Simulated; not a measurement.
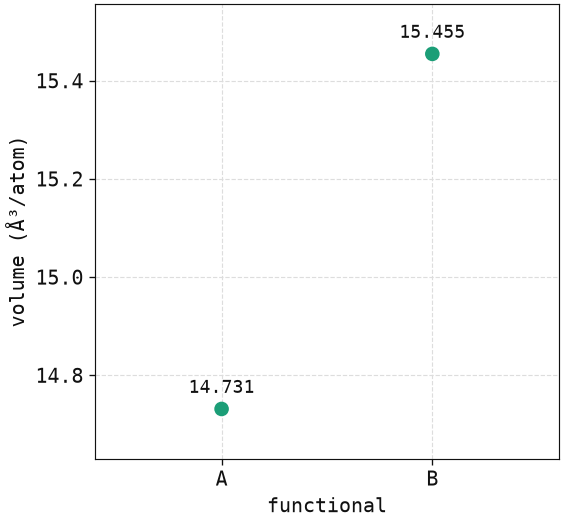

The picture above shows the volume by functional for Sr₂PdO₃, space group Immm (No. 71). The labels are replaced by letters. In alphabetical order the cases are: PBE; PBEsol.

Cell as given: a = 6.950 Å, b = 6.950 Å, c = 6.950 Å, α = 150.46°, β = 146.81°, γ = 45.02°; 6 atoms.

Method: volume and cell lengths of one structure relaxed by several density functionals; plane waves with PAW datasets, Γ-centred k mesh. All runs: no spin polarisation.

```json
{"setting": "occupations", "value": "Gaussian"}
{"setting": "smearing width", "value": "0.01 eV"}
```

The space group named is that of the starting cell.

**Which letter stands for which functional?**

A: PBEsol (14.7 Å³/atom); B: PBE (15.5 Å³/atom).

Limits of the calculation: a crossing between the sampled k points may be missed.

Timing: of two of the runs behind this (inputs of 6 atoms), the shorter took 5 min of wall time and the longer 5.9 min, on one thread of Intel Xeon 6975P-C (Granite Rapids). The hosts were shared, and the program was a development build.
